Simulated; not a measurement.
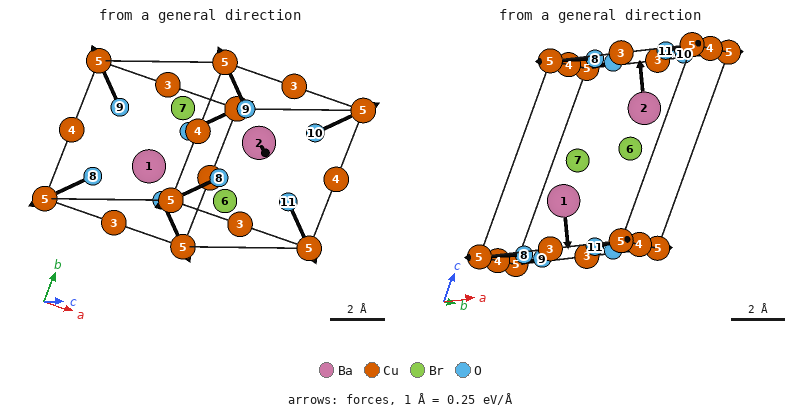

Spheres-only representation of a periodic structure, projected from two general directions. The simulation cell is outlined; an atom on or near a face, edge or corner is repeated at each equivalent position. The arrows are the computed forces on the atoms.

System: Ba2Cu3Br2O4. Calculation details: unnamed code, DFT, PAW plane waves, PBE; a cutoff energy of 420 eV, a 7×7×7 sampling of the Brillouin zone, Fermi-Dirac smearing of 0.1 eV, no spin polarisation.

Do the forces show a relaxed structure?

Answer. No. The atoms still feel forces of up to about 0.58 eV/Å, far above a usual threshold of 0.01 to 0.03 eV/Å.

Which atom carries the strongest force?

Answer. All O atoms, about 0.58 eV/Å.

The structure is a structure as deposited in the Crystallography Open Database, scaled to 103.5 % of the listed volume; no relaxation was done. An electronic-structure calculation with the program was run on it.

Run time: the run behind this (11 atoms in its input) took 86 s of wall time on one thread (processor not recorded). The program was a development build.
